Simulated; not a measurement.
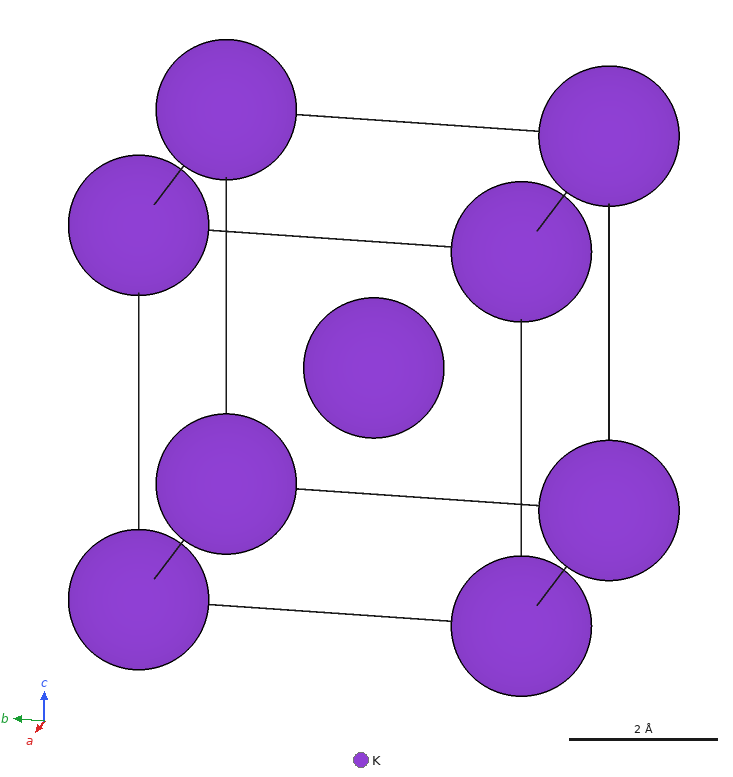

Drawn in the spheres-only manner and seen from a general direction. The edges of the conventional unit cell are marked.

K, space group Im-3m (No. 229), a = 5.31 Å, b = 5.31 Å, c = 5.31 Å, α = 90.00°, β = 90.00°, γ = 90.00°.

Calculation details: unnamed code, DFT PBEsol, scalar-relativistic, plane waves, PAW; a kinetic-energy cutoff of 420 eV, k-points on a 10×10×10 grid, Gaussian smearing of 0.1 eV, no spin polarisation.

**Metal or not?**

No gap: in this calculation bands cross the Fermi level.

**What pressure does the calculation give for this cell?**

The computed pressure is -0.2 GPa (stretched: it would shrink).

The structure comes from a measured structure from the Crystallography Open Database. Later steps of the study changed the cell or its atoms. An electronic-structure calculation with the program was run on it.

The PBEsol single point behind this (2 atoms in its input) took 6.1 s (wall time) on one thread of Arm Neoverse V1, with a peak memory of 0.38 GiB. The host was shared, so the time is rough. The program was a development build.
